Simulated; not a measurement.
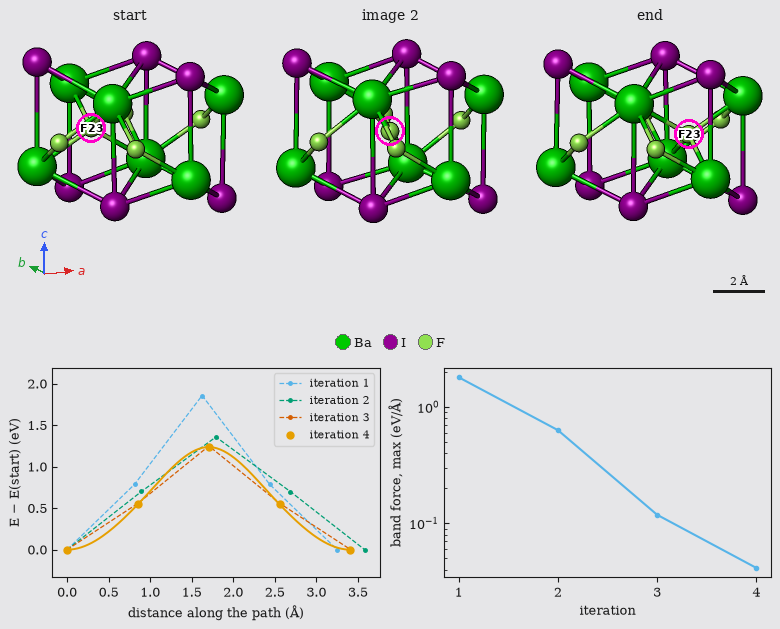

A nudged-elastic-band calculation for a defect cell of composition Ba$_{8}$I$_{8}$F$_{7}$ with an F vacancy (23 atoms in the cell). Images are numbered from 0 (start) to 4 (end). The plot follows the band through its iterations. The picture is a ball-and-stick view of the atoms within 4.7 Å of the middle of the path, seen slightly off an axis. The moving atom is ringed, with any periodic copies. Bonds to atoms that aren't drawn are left out.

Computed with DFT, PAW plane waves, PBE. Settings: plane-wave cutoff 420 eV; k-point mesh 2 × 2 × 2; Fermi-Dirac smearing 0.05 eV; 3 movable images; climbing image; force threshold 0.1 eV/Å; iteration limit 40.

### How did the profile develop, and is the result final?

The run is converged, with reservations. The band converged in 4 iterations. The largest component of the band force went from 1.8 to 0.041 eV/Å. The climbing image converged on the top of the path. Its curvatures weren't checked. The force threshold of 0.1 eV/Å is loose, so the barrier is approximate. The first iteration put the highest image at 1.86 eV. The two ends have the same energy, and the highest point, image 2, lies 1.24 eV above the start.

Limits of the set-up: the cell has an odd number of electrons but was run without spin polarisation; the k-point mesh is coarse for a cell with partly filled bands; the periodic images lie only 7.9 Å apart, so the values are limited by the cell's size.

Run time: the run behind this (23 atoms in its input) took 8.6 min (wall time) on 4 threads of Arm Neoverse V2, with a peak memory of 4.1 GiB. Command: `dft run input.yaml --threads 4 --pin off --max-ram 8192MiB --backend cpu --events-out ev --progress --plain --runs-dir out`. The host was shared, and the program was a development build.
